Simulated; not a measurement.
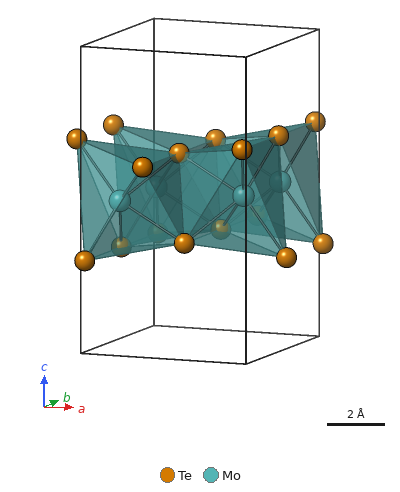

Fig. 1: The starting structure (polyhedral view of the 1 × 2 repeat of the cell, with the vacuum cut short, seen slightly off an axis; polyhedra are completed across the faces of the cell). An atom can appear more than once, as a periodic image.

Run report: MoTe₂, geometry relaxation (part 1 of 2)

System: MoTe₂ (P2₁/m, 6 atoms in the cell).
Method: DFT r2SCAN, scalar-relativistic, plane waves, PAW, no spin polarisation.

The structure derives from a Materials Project entry.

### What the program printed
```
Engine: dft, x86_64-unknown-linux-gnu
Pseudopotentials: kind: paw
Pseudopotential: Te, paw, valence charge 16, recommended cutoff 500 eV (meta_gga), Te.paw
Pseudopotential: Mo, paw, valence charge 14, recommended cutoff 500 eV (meta_gga), Mo.paw
Functional definition: r2SCAN
  parameter k0 = 0.174
  parameter k1 = 0.065
  parameter a1 = 4.9479
  exchange = r2scan_x(k0 = k0, k1 = k1, a1 = a1)
  correlation = r2scan_c
Crystal: 6 atoms, lattice volume = 800.969 Å³
Basis set: ecut = 500 eV, 20359 PW (Γ), exchange–correlation on 192×108×1080 points (64 copies of the dense FFT grid, shifted against one another)
Bands: 56, of which v1, the nominal top of the filled ones, is band 46 counted from 1 (45 counted from 0)
Symmetry: 4 space group operations
Space group: P21/m (ITA 11), of the structure as read, at distance tolerance 9.3e-5 Å
k-points: 24 of 60
Non-local potential: Te, projectors of the file, l = 0: 2, l = 1: 2, l = 2: 2, l = 3: 2
Non-local potential: Mo, projectors of the file, l = 0: 3, l = 1: 2, l = 2: 2, l = 3: 1
PAW form: soft (Blöchl's): semilocal exchange-correlation on the pseudo side does not see the compensation charge
PAW frozen core: Te, regenerated for the run's functional (the file was generated under x = pbe(κ = 0.804, μ = 0.2195149727645171), c = pbe(β = 0.06672455060314922))
PAW frozen core: Mo, regenerated for the run's functional (the file was generated under x = pbe(κ = 0.804, μ = 0.2195149727645171), c = pbe(β = 0.06672455060314922))
PAW one-centre angular grid: Te, 590 points (default); XC on 160 Gauss nodes
PAW one-centre angular grid: Mo, 590 points (default); XC on 160 Gauss nodes
Initial density: superposition of atomic densities (neutral atoms: chi_scale 0, normalization atom), corrected by the library's trained network
Initial wavefunctions: pseudopotential atomic-orbital guess
Functional: x = r2scan, c = r2scan; τ floored in thin density (d = 2e-4 eV/Å³)
SCF iter   1: F=—  HF=-37916.115253 eV  |F-HF|=—  |Δ(HF+E_count)|=         —  Δρ=5.23e-3  dr2=6.30e-1  dr2_τ=6.38e-2  ethr=1.77e-3  ⟨swp⟩=11.2  Hψ=6262  notcnv=0
preconditioner: auto → LDOS  [metal: Δε(μ)=0.065 eV  Ē_g=7.607 eV  σ=0.100 eV  W_gap=0.35  n_scr=72 (ndim 8)  ℏωp=7.9 eV  f_vac=0.785  D(μ)=1.17/eV (n_scr^D=4)  β→1.0]
SCF iter   2: F=—  HF=-37916.522530 eV  |F-HF|=—  |Δ(HF+E_count)|=   4.07e-1  Δρ=1.07e-2  dr2=3.65e0  dr2_τ=1.75e-1  ethr=6.85e-4  ⟨swp⟩=4.7  Hψ=3373  notcnv=0  defer=48  recentre
SCF iter   3: F=—  HF=-37916.125319 eV  |F-HF|=—  |Δ(HF+E_count)|=   3.97e-1  Δρ=2.07e-3  dr2=8.25e-2  dr2_τ=4.85e-4  ethr=6.85e-4  ⟨swp⟩=4.2  Hψ=2938  notcnv=0  defer=48
SCF iter   4: F=—  HF=-37916.125295 eV  |F-HF|=—  |Δ(HF+E_count)|=   2.36e-5  Δρ=2.49e-4  dr2=3.78e-4  dr2_τ=3.53e-5  ethr=8.97e-5  ⟨swp⟩=2.0  Hψ=1765  notcnv=0  defer=48
SCF iter   5: F=—  HF=-37916.125541 eV  |F-HF|=—  |Δ(HF+E_count)|=   2.46e-4  Δρ=6.62e-5  dr2=4.73e-5  dr2_τ=2.75e-6  ethr=4.11e-7  ⟨swp⟩=3.0  Hψ=2692  notcnv=0  defer=48
SCF iter   6: F=—  HF=-37916.125422 eV  |F-HF|=—  |Δ(HF+E_count)|=   1.19e-4  Δρ=2.54e-5  dr2=5.88e-6  dr2_τ=2.49e-7  ethr=5.14e-8  ⟨swp⟩=2.1  Hψ=2360  notcnv=0  defer=48
SCF iter   7: F=—  HF=-37916.125426 eV  |F-HF|=—  |Δ(HF+E_count)|=   4.37e-6  Δρ=8.70e-6  dr2=6.92e-7  dr2_τ=4.80e-8  ethr=6.39e-9  ⟨swp⟩=3.9  Hψ=2847  notcnv=0  defer=48
SCF iter   8: F=-37916.125427 eV  HF=-37916.125427 eV  |F-HF|=1.09e-7  |Δ(HF+E_count)|=   5.84e-7  Δρ=2.79e-6  dr2=3.71e-8  dr2_τ=3.60e-9  ethr=1.09e-10  ⟨swp⟩=24.7  Hψ=11440  notcnv=0
SCF 1 converged in 8 iterations: F = -37916.125427 eV  dr2 = 3.71e-8
  greatest PAW one-centre occupation: 0.997 electrons in one spin orbital (limit 2), on the Te atom at site 1 (counted from 0), in its partial waves of l = 2
relax step   1: F+E_penalty+E_count = -37916.12542707 eV  Δ(F+E_penalty+E_count) = +0.000e0 eV  max|allowed force component| = 6.126e-2 eV/Å  Δτ_max = 0.0000 Å  P = -0.010 GPa  Ω = 800.969 Å³  (8 SCF iters, dr2 threshold 1.00e-7 eV, accepted)
Crystal: 6 atoms, lattice volume = 799.063 Å³
Basis set: ecut = 500 eV, 20285 PW (Γ), exchange–correlation on 192×108×1080 points (64 copies of the dense FFT grid, shifted against one another)
Initial density: handed on by an earlier stage of this run
Initial wavefunctions: those handed on with the density
iter 1 solved again at ethr=3.04e-6 eV; its pass at ethr=3.10e-3 eV (dr2=2.80e-3 eV) is discarded
SCF iter   1: F=—  HF=-37916.069706 eV  |F-HF|=—  |Δ(HF+E_count)|=         —  Δρ=7.77e-4  dr2=2.89e-3  dr2_τ=9.76e-2  ethr=3.04e-6  ⟨swp⟩=4.0  Hψ=6832  notcnv=0
preconditioner: auto → LDOS  [metal: Δε(μ)=0.077 eV  Ē_g=7.585 eV  σ=0.100 eV  W_gap=0.39  n_scr=72 (ndim 8)  ℏωp=7.9 eV  f_vac=0.782  D(μ)=1.00/eV (n_scr^D=4)  β→1.0]
SCF iter   2: F=—  HF=-37916.124000 eV  |F-HF|=—  |Δ(HF+E_count)|=   5.43e-2  Δρ=5.08e-4  dr2=1.74e-3  dr2_τ=1.95e-4  ethr=3.04e-6  ⟨swp⟩=3.0  Hψ=2997  notcnv=0
SCF iter   3: F=—  HF=-37916.123651 eV  |F-HF|=—  |Δ(HF+E_count)|=   3.50e-4  Δρ=1.73e-4  dr2=2.69e-4  dr2_τ=2.95e-5  ethr=1.89e-6  ⟨swp⟩=2.0  Hψ=2315  notcnv=0
SCF iter   4: F=—  HF=-37916.123689 eV  |F-HF|=—  |Δ(HF+E_count)|=   3.88e-5  Δρ=9.89e-5  dr2=2.55e-4  dr2_τ=1.49e-5  ethr=2.93e-7  ⟨swp⟩=2.3  Hψ=2448  notcnv=0
SCF iter   5: F=—  HF=-37916.123660 eV  |F-HF|=—  |Δ(HF+E_count)|=   2.90e-5  Δρ=4.70e-5  dr2=3.83e-5  dr2_τ=1.29e-6  ethr=2.77e-7  ⟨swp⟩=2.0  Hψ=1630  notcnv=0
SCF iter   6: F=—  HF=-37916.123531 eV  |F-HF|=—  |Δ(HF+E_count)|=   1.30e-4  Δρ=2.02e-5  dr2=4.03e-6  dr2_τ=1.21e-7  ethr=4.16e-8  ⟨swp⟩=2.4  Hψ=2159  notcnv=0
SCF iter   7: F=—  HF=-37916.123530 eV  |F-HF|=—  |Δ(HF+E_count)|=   1.06e-6  Δρ=7.43e-6  dr2=5.01e-7  dr2_τ=1.54e-8  ethr=4.38e-9  ⟨swp⟩=2.0  Hψ=2376  notcnv=0
SCF iter   8: F=-37916.123529 eV  HF=-37916.123530 eV  |F-HF|=1.25e-8  |Δ(HF+E_count)|=   6.78e-8  Δρ=1.63e-6  dr2=2.81e-8  dr2_τ=2.20e-9  ethr=2.55e-10  ⟨swp⟩=17.0  Hψ=10749  notcnv=0
SCF 2 converged in 8 iterations: F = -37916.123529 eV  dr2 = 2.81e-8
relax step   2: F+E_penalty+E_count = -37916.12352950 eV  Δ(F+E_penalty+E_count) = +1.898e-3 eV  max|allowed force component| = 1.388e-1 eV/Å  Δτ_max = 0.0223 Å  P = +0.011 GPa  Ω = 799.063 Å³  energy of the carried Pulay correction = +7.240e-5 eV  (8 SCF iters, dr2 threshold 2.35e-7 eV, rejected (line search))
Crystal: 6 atoms, lattice volume = 799.896 Å³
Basis set: ecut = 500 eV, 20309 PW (Γ), exchange–correlation on 192×108×1080 points (64 copies of the dense FFT grid, shifted against one another)
iter 1 solved again at ethr=1.47e-6 eV; its pass at ethr=3.10e-3 eV (dr2=1.35e-3 eV) is discarded
SCF iter   1: F=—  HF=-37916.101229 eV  |F-HF|=—  |Δ(HF+E_count)|=         —  Δρ=5.15e-4  dr2=1.41e-3  dr2_τ=4.47e-2  ethr=1.47e-6  ⟨swp⟩=3.2  Hψ=5467  notcnv=0
preconditioner: auto → LDOS  [metal: Δε(μ)=0.043 eV  Ē_g=7.573 eV  σ=0.100 eV  W_gap=0.23  n_scr=72 (ndim 8)  ℏωp=7.9 eV  f_vac=0.783  D(μ)=1.15/eV (n_scr^D=4)  β→1.0]
SCF iter   2: F=—  HF=-37916.126755 eV  |F-HF|=—  |Δ(HF+E_count)|=   2.55e-2  Δρ=3.26e-4  dr2=1.00e-3  dr2_τ=7.98e-5  ethr=1.47e-6  ⟨swp⟩=3.0  Hψ=2783  notcnv=0
SCF iter   3: F=—  HF=-37916.126644 eV  |F-HF|=—  |Δ(HF+E_count)|=   1.11e-4  Δρ=1.56e-4  dr2=6.53e-4  dr2_τ=1.95e-5  ethr=1.09e-6  ⟨swp⟩=2.0  Hψ=2402  notcnv=0
SCF iter   4: F=—  HF=-37916.126585 eV  |F-HF|=—  |Δ(HF+E_count)|=   5.91e-5  Δρ=6.21e-5  dr2=6.29e-5  dr2_τ=9.83e-6  ethr=7.10e-7  ⟨swp⟩=2.0  Hψ=1635  notcnv=0
SCF iter   5: F=—  HF=-37916.126572 eV  |F-HF|=—  |Δ(HF+E_count)|=   1.27e-5  Δρ=2.20e-5  dr2=5.70e-6  dr2_τ=7.93e-7  ethr=6.83e-8  ⟨swp⟩=3.0  Hψ=2651  notcnv=0
SCF iter   6: F=—  HF=-37916.126455 eV  |F-HF|=—  |Δ(HF+E_count)|=   1.17e-4  Δρ=8.48e-6  dr2=4.62e-7  dr2_τ=1.27e-8  ethr=6.19e-9  ⟨swp⟩=3.0  Hψ=2684  notcnv=0
SCF iter   7: F=—  HF=-37916.126455 eV  |F-HF|=—  |Δ(HF+E_count)|=   6.15e-8  Δρ=3.48e-6  dr2=6.16e-8  dr2_τ=3.74e-9  ethr=5.02e-10  ⟨swp⟩=2.0  Hψ=2378  notcnv=0
SCF iter   8: F=—  HF=-37916.126455 eV  |F-HF|=—  |Δ(HF+E_count)|=   1.21e-8  Δρ=8.64e-7  dr2=6.39e-9  dr2_τ=5.19e-10  ethr=6.69e-11  ⟨swp⟩=2.2  Hψ=2058  notcnv=0
SCF iter   9: F=—  HF=-37916.126455 eV  |F-HF|=—  |Δ(HF+E_count)|=   1.92e-9  Δρ=2.53e-7  dr2=3.38e-10  dr2_τ=3.43e-11  ethr=6.95e-12  ⟨swp⟩=2.7  Hψ=2378  notcnv=0
SCF iter  10: F=-37916.126455 eV  HF=-37916.126455 eV  |F-HF|=4.37e-10  |Δ(HF+E_count)|=  7.28e-10  Δρ=6.34e-8  dr2=2.62e-11  dr2_τ=1.87e-12  ethr=1.00e-12  ⟨swp⟩=12.6  Hψ=8101  notcnv=0
SCF 3 converged in 10 iterations: F = -37916.126455 eV  dr2 = 2.62e-11
relax step   3: F+E_penalty+E_count = -37916.12645486 eV  Δ(F+E_penalty+E_count) = -1.028e-3 eV  max|allowed force component| = 5.087e-3 eV/Å  Δτ_max = 0.0073 Å  P = -0.001 GPa  Ω = 799.896 Å³  energy of the carried Pulay correction = +4.074e-5 eV  (10 SCF iters, accepted)
Crystal: 6 atoms, lattice volume = 799.898 Å³
Basis set: ecut = 500 eV, 20297 PW (Γ), exchange–correlation on 192×108×1080 points (64 copies of the dense FFT grid, shifted against one another)
iter 1 solved again at ethr=9.24e-9 eV; its pass at ethr=3.10e-3 eV (dr2=8.50e-6 eV) is discarded
SCF iter   1: F=—  HF=-37916.126503 eV  |F-HF|=—  |Δ(HF+E_count)|=         —  Δρ=4.11e-5  dr2=9.71e-6  dr2_τ=1.87e-4  ethr=9.24e-9  ⟨swp⟩=4.3  Hψ=6732  notcnv=0
preconditioner: auto → LDOS  [metal: Δε(μ)=0.042 eV  Ē_g=7.575 eV  σ=0.100 eV  W_gap=0.22  n_scr=72 (ndim 8)  ℏωp=7.9 eV  f_vac=0.783  D(μ)=1.14/eV (n_scr^D=4)  β→1.0]
SCF iter   2: F=—  HF=-37916.126630 eV  |F-HF|=—  |Δ(HF+E_count)|=   1.27e-4  Δρ=3.07e-5  dr2=1.09e-5  dr2_τ=8.54e-7  ethr=9.24e-9  ⟨swp⟩=2.3  Hψ=2480  notcnv=0
SCF iter   3: F=—  HF=-37916.126632 eV  |F-HF|=—  |Δ(HF+E_count)|=   2.16e-6  Δρ=1.47e-5  dr2=4.73e-6  dr2_τ=2.24e-7  ethr=9.24e-9  ⟨swp⟩=2.0  Hψ=1697  notcnv=0
SCF iter   4: F=—  HF=-37916.126507 eV  |F-HF|=—  |Δ(HF+E_count)|=   1.25e-4  Δρ=5.15e-6  dr2=5.78e-7  dr2_τ=5.64e-8  ethr=5.14e-9  ⟨swp⟩=2.0  Hψ=1627  notcnv=0
SCF iter   5: F=—  HF=-37916.126507 eV  |F-HF|=—  |Δ(HF+E_count)|=   1.98e-8  Δρ=2.16e-6  dr2=7.45e-8  dr2_τ=1.54e-9  ethr=6.28e-10  ⟨swp⟩=2.0  Hψ=1735  notcnv=0
SCF iter   6: F=—  HF=-37916.126507 eV  |F-HF|=—  |Δ(HF+E_count)|=   3.34e-9  Δρ=6.62e-7  dr2=8.05e-9  dr2_τ=1.40e-10  ethr=8.10e-11  ⟨swp⟩=2.0  Hψ=1677  notcnv=0
SCF iter   7: F=-37916.126507 eV  HF=-37916.126507 eV  |F-HF|=3.93e-10  |Δ(HF+E_count)|=  1.46e-11  Δρ=2.22e-7  dr2=3.99e-10  dr2_τ=2.06e-11  ethr=1.76e-12  ⟨swp⟩=9.1  Hψ=8619  notcnv=0
SCF 4 converged in 7 iterations: F = -37916.126507 eV  dr2 = 3.99e-10
relax step   4: F+E_penalty+E_count = -37916.12650677 eV  Δ(F+E_penalty+E_count) = -5.191e-5 eV  max|allowed force component| = 3.733e-3 eV/Å  Δτ_max = 0.0009 Å  P = +0.002 GPa  Ω = 799.898 Å³  energy of the carried Pulay correction = +4.067e-5 eV  (7 SCF iters, dr2 threshold 1.62e-9 eV, accepted)
Initial wavefunctions: pseudopotential atomic-orbital guess (no wavefunctions were taken with the density)
iter 1 solved again at ethr=6.25e-7 eV; its pass at ethr=3.10e-3 eV (dr2=5.75e-4 eV) is discarded
SCF iter   1: F=—  HF=-37916.126487 eV  |F-HF|=—  |Δ(HF+E_count)|=         —  Δρ=4.93e-6  dr2=1.95e-8  dr2_τ=3.09e-8  ethr=6.25e-7  ⟨swp⟩=4.1  Hψ=9755  notcnv=0
eigensolver tolerance schedule: the retry pair's looser diagonalisation over-reported the residual by 29533.57 of it (diagonalisation noise at an unbounded share of the residual, at the tolerance the schedule requests for it); recorded, not acted on — ethr = c·dr2/N_el stays at c = 1.0e-1
preconditioner: auto → LDOS  [metal: Δε(μ)=0.042 eV  Ē_g=7.577 eV  σ=0.100 eV  W_gap=0.22  n_scr=72 (ndim 8)  ℏωp=7.9 eV  f_vac=0.783  D(μ)=1.14/eV (n_scr^D=4)  β→1.0]
SCF iter   2: F=—  HF=-37916.126466 eV  |F-HF|=—  |Δ(HF+E_count)|=   2.04e-5  Δρ=2.03e-6  dr2=4.47e-8  dr2_τ=5.61e-9  ethr=2.11e-11  ⟨swp⟩=5.2  Hψ=4346  notcnv=0
SCF iter   3: F=—  HF=-37916.126466 eV  |F-HF|=—  |Δ(HF+E_count)|=   2.11e-8  Δρ=1.07e-6  dr2=8.26e-9  dr2_τ=1.88e-9  ethr=2.11e-11  ⟨swp⟩=2.3  Hψ=2411  notcnv=0
SCF iter   4: F=—  HF=-37916.126466 eV  |F-HF|=—  |Δ(HF+E_count)|=   3.53e-7  Δρ=6.72e-7  dr2=3.86e-9  dr2_τ=7.70e-10  ethr=8.98e-12  ⟨swp⟩=2.7  Hψ=1884  notcnv=0
SCF iter   5: F=—  HF=-37916.126466 eV  |F-HF|=—  |Δ(HF+E_count)|=   3.57e-7  Δρ=2.84e-7  dr2=9.56e-10  dr2_τ=6.01e-11  ethr=4.20e-12  ⟨swp⟩=2.7  Hψ=1847  notcnv=0
iter 6 met the thresholds in force, and the SCF goes on: an eigenvalue changes by 2.10 meV, over its tolerance of 1.01 meV (output.eigenvalues, Limitations)
SCF iter   6: F=-37916.126466 eV  HF=-37916.126466 eV  |F-HF|=2.55e-9  |Δ(HF+E_count)|=   7.55e-9  Δρ=4.92e-8  dr2=2.80e-11  dr2_τ=2.40e-12  ethr=1.00e-12  ⟨swp⟩=11.9  Hψ=8645  notcnv=0
iter 7 met the thresholds in force, and the SCF goes on: an eigenvalue changes by 1.53 meV, over its tolerance of 1.00 meV (output.eigenvalues, Limitations)
SCF iter   7: F=-37916.126466 eV  HF=-37916.126466 eV  |F-HF|=7.93e-10  |Δ(HF+E_count)|=   1.72e-9  Δρ=1.41e-8  dr2=2.97e-12  dr2_τ=2.74e-13  ethr=1.00e-12  ⟨swp⟩=7.7  Hψ=6582  notcnv=0
Mixer restart at iter 7: flushing history
SCF iter   8: F=-37916.126466 eV  HF=-37916.126466 eV  |F-HF|=9.46e-11  |Δ(HF+E_count)|=  7.49e-10  Δρ=3.30e-8  dr2=3.83e-11  dr2_τ=8.40e-13  ethr=1.00e-12  ⟨swp⟩=7.3  Hψ=6351  notcnv=0
SCF 5 converged in 8 iterations: F = -37916.126466 eV  dr2 = 3.83e-11
relax step   5: F+E_penalty+E_count = -37916.12646618 eV  Δ(F+E_penalty+E_count) = +4.058e-5 eV  max|allowed force component| = 3.731e-3 eV/Å  Δτ_max = 0.0000 Å  P = +0.002 GPa  Ω = 799.898 Å³  stress off target by 6.94e-3 GPa  SCF on the basis re-selected at this cell (its energy is not comparable with the rows above)  (8 SCF iters)
```

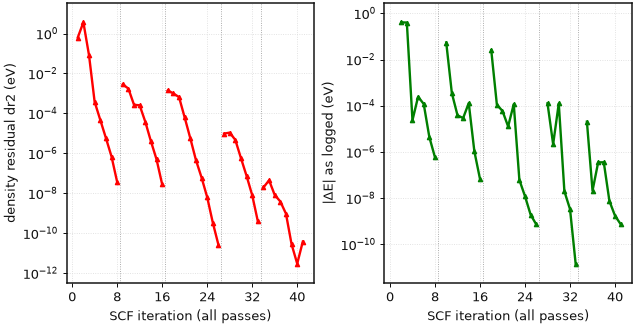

Fig. 2: Convergence of the self-consistent field: density residual dr2 and size of the energy change against the SCF iteration. The dotted lines part the SCF passes of the relaxation: geometry steps, rejected trials and re-solves on a re-selected basis. The 5 passes take 7 to 10 iterations each, 41 in all.

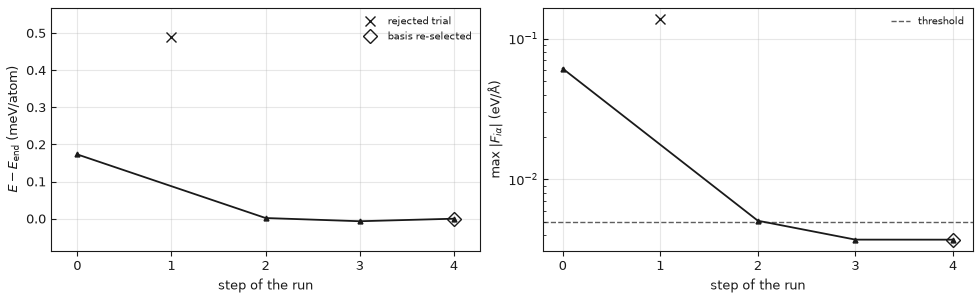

Fig. 3: Progress of the relaxation, step by step (the first geometry is step 0 here and step 1 in the log). Over 3 geometry steps the energy falls by 0.2 meV per atom. Largest force component: 0.061 eV/Å at the start, 0.0037 eV/Å at the end. The line search rejected the trial step at point 1 (counted from 0) and went back. The largest moves relative to the cell, 0.008 Å, are those of Mo5 and Mo6. Largest moves by element: Mo 0.008 Å, Te 0.006 Å. Distances before and after: Te3–Mo6 2.839 → 2.835 Å, Te3–Mo5 2.820 → 2.824 Å. The space group stays P2_1/m (No. 11). A last SCF at the same geometry on a re-selected plane-wave basis shifts the energy by +0.0 meV per atom. (Atoms are counted from 1 in the order of the input.)
